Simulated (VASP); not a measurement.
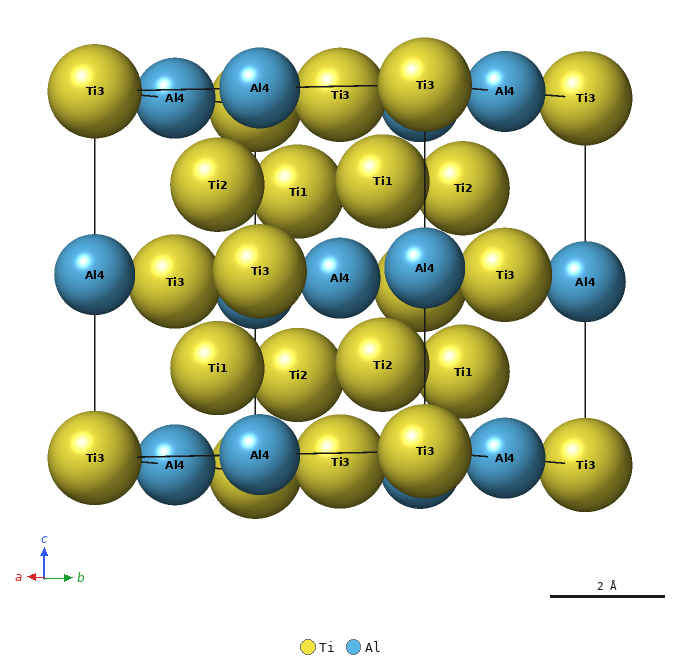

The structure as given in the input (spheres-only view of the cell 4 times as large as that of the calculation, set on its symmetry axes, seen at an oblique angle; atoms are numbered from 1 in the order of the input).

# Ti₃Al: one change and its effect

System: Ti₃Al (Fm-3m, 4 atoms in the cell).
Method of the first run: Kohn-Sham DFT of a periodic cell, PBE, VASP PAW PBE potentials, recommended, no spin polarisation (VASP 6.6.1).

The structure derives from a Materials Project entry. 

### INCAR, the first run
```
PREC = Accurate
ENCUT = 600
EDIFF = 1E-7
ISMEAR = 0
SIGMA = 0.1
LREAL = False
LASPH = True
NELM = 100
ALGO = Fast
ISIF = 3
LWAVE = False
LCHARG = False
GGA = PE
IBRION = 2
NSW = 90
EDIFFG = -0.005
```

### KPOINTS, the first run
```
regular mesh
0
Gamma
  12 12 12
```

### POSCAR, the first run
```
Ti3Al
1.0
    0.0000000000      3.2317810000      3.2317810000
    3.2317810000      0.0000000000      3.2317810000
    3.2317810000      3.2317810000      0.0000000000
Ti Al
3 1
Direct
    0.7500000000      0.7500000000      0.7500000000
    0.2500000000      0.2500000000      0.2500000000
    0.0000000000      0.0000000000      0.0000000000
    0.5000000000      0.5000000000      0.5000000000
```

Command:
```bash
cat potpaw_PBE.64/Ti_sv/POTCAR potpaw_PBE.64/Al/POTCAR > POTCAR
mpirun -np 1 vasp_std > vasp.out
```

Hardware: 1 thread of AMD EPYC (Zen 3), 64 GiB of memory available, shared host.

### OSZICAR and lines of OUTCAR (the first run)
```
N       E                     dE             d eps       ncg     rms          rms(c)
DAV:   1     0.466778088091E+03    0.46678E+03   -0.21489E+04  3312   0.214E+03
DAV:   2     0.223428893587E+02   -0.44444E+03   -0.44185E+03  3333   0.595E+02
DAV:   3    -0.268756777497E+02   -0.49219E+02   -0.48736E+02  6500   0.166E+02
DAV:   4    -0.315652461684E+02   -0.46896E+01   -0.46694E+01  5080   0.419E+01
DAV:   5    -0.317836707997E+02   -0.21842E+00   -0.21831E+00  5288   0.848E+00    0.151E+01
RMM:   6    -0.273873080459E+02    0.43964E+01   -0.19343E+01  3967   0.369E+01    0.381E+00
RMM:   7    -0.279614588723E+02   -0.57415E+00   -0.77479E+00  4668   0.126E+01    0.380E+00
[...]
RMM:  16    -0.278217846475E+02   -0.45985E-06   -0.10405E-05  4920   0.234E-02    0.541E-03
RMM:  17    -0.278217852314E+02   -0.58386E-06   -0.74537E-06  4547   0.136E-02    0.560E-03
RMM:  18    -0.278217855168E+02   -0.28547E-06   -0.37945E-06  3862   0.105E-02    0.511E-03
RMM:  19    -0.278217858489E+02   -0.33208E-06   -0.37543E-06  3695   0.908E-03    0.501E-03
RMM:  20    -0.278217860493E+02   -0.20036E-06   -0.23907E-06  3792   0.843E-03    0.377E-03
RMM:  21    -0.278217862268E+02   -0.17747E-06   -0.19425E-06  3801   0.746E-03    0.440E-03
RMM:  22    -0.278217865213E+02   -0.29451E-06   -0.23884E-06  4189   0.784E-03    0.352E-03
RMM:  23    -0.278217867183E+02   -0.19707E-06   -0.16161E-06  4111   0.747E-03    0.229E-03
RMM:  24    -0.278217867583E+02   -0.39990E-07   -0.98192E-07  3392   0.611E-03
   3 F= -.27821787E+02 E0= -.27800094E+02  d E =-.265960E-02
[... from OUTCAR:]
  free energy    TOTEN  =       -27.82178676 eV
  energy without entropy =      -27.77840220  energy(sigma->0) =      -27.80009448
 E-fermi :   8.1941     XC(G=0): -11.3019     alpha+bet :-16.2932
  free  energy   TOTEN  =       -27.8217867583 eV
  energy  without entropy=      -27.7784021954  energy(sigma->0) =      -27.80009448
```

For the second run the input was changed thus:
```diff
+IVDW = 12
```

Predict how the results change.

The total energies belong to different models, so their difference says nothing on which is more stable or more accurate. The volume per atom goes from 16.70 to 15.90 Å³. The SCF takes 143 iterations over all geometry steps against 116.

### OSZICAR and lines of OUTCAR (the second run)
```
N       E                     dE             d eps       ncg     rms          rms(c)
DAV:   1     0.466778088091E+03    0.46678E+03   -0.21489E+04  3312   0.214E+03
DAV:   2     0.223428893587E+02   -0.44444E+03   -0.44185E+03  3333   0.595E+02
DAV:   3    -0.268756777497E+02   -0.49219E+02   -0.48736E+02  6500   0.166E+02
DAV:   4    -0.315652461684E+02   -0.46896E+01   -0.46694E+01  5080   0.419E+01
DAV:   5    -0.317836707997E+02   -0.21842E+00   -0.21831E+00  5288   0.848E+00    0.151E+01
RMM:   6    -0.273873080459E+02    0.43964E+01   -0.19343E+01  3967   0.369E+01    0.381E+00
RMM:   7    -0.279614588723E+02   -0.57415E+00   -0.77479E+00  4668   0.126E+01    0.380E+00
[...]
RMM:  32    -0.277642104441E+02   -0.19273E-06   -0.55292E-06  4504   0.143E-02    0.252E-03
RMM:  33    -0.277642106816E+02   -0.23748E-06   -0.36277E-06  3368   0.113E-02    0.217E-03
RMM:  34    -0.277642108969E+02   -0.21535E-06   -0.34501E-06  3746   0.108E-02    0.206E-03
RMM:  35    -0.277642111811E+02   -0.28411E-06   -0.26255E-06  3454   0.937E-03    0.162E-03
RMM:  36    -0.277642113905E+02   -0.20944E-06   -0.22267E-06  3366   0.787E-03    0.173E-03
RMM:  37    -0.277642115725E+02   -0.18204E-06   -0.16884E-06  3250   0.692E-03    0.179E-03
RMM:  38    -0.277642116947E+02   -0.12221E-06   -0.13870E-06  3056   0.621E-03    0.138E-03
RMM:  39    -0.277642117951E+02   -0.10035E-06   -0.12721E-06  3261   0.606E-03    0.781E-04
RMM:  40    -0.277642118715E+02   -0.76425E-07   -0.96265E-07  2994   0.538E-03
   3 F= -.30053083E+02 E0= -.30032316E+02  d E =-.834366E-01
[... from OUTCAR:]
  energy without entropy =      -27.72267881  energy(sigma->0) =      -27.74344534
 E-fermi :   8.7077     XC(G=0): -11.5245     alpha+bet :-17.1101
  external pressure =       -0.24 kB  Pullay stress =        0.00 kB
  free  energy   TOTEN  =       -30.0530825361 eV
  energy  without entropy=      -30.0115494716  energy(sigma->0) =      -30.03231600
```

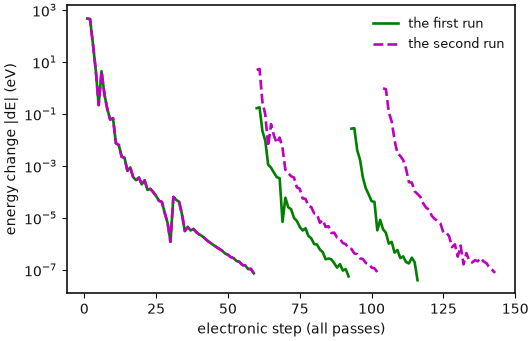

Convergence of the two runs: energy change |dE| against the electronic step. A break in a curve parts two SCF passes. The first run takes 116 steps in all, and the second run takes 143.

### The two runs side by side

```tsv
quantity	the first run	the second run
outcome	converged	converged
free energy per atom (eV)	−6.9554	−7.5133
energy per atom, smearing taken to zero (eV)	−6.9500	−7.5081
gap on the mesh (eV)	0.00	0.00
pressure (GPa)	0.01	−0.02
volume per atom (Å³)	16.70	15.90
largest force (eV/Å)	0.000	0.000
SCF iterations	116	143
irreducible k-points	72	72
```

For the second run: The volume changed by more than 5 % on the plane waves of the start, so the result carries a basis error; a second relaxation from the end is advised.

Wall time of the runs with 4 atoms in the input: PBE cell relaxation, 42 min; PBE+D3(BJ) cell relaxation, 50 min. They ran on one MPI rank of AMD EPYC 7R13 (Zen 3). This isn't a like-for-like benchmark. The machines were shared, so the times are rough.
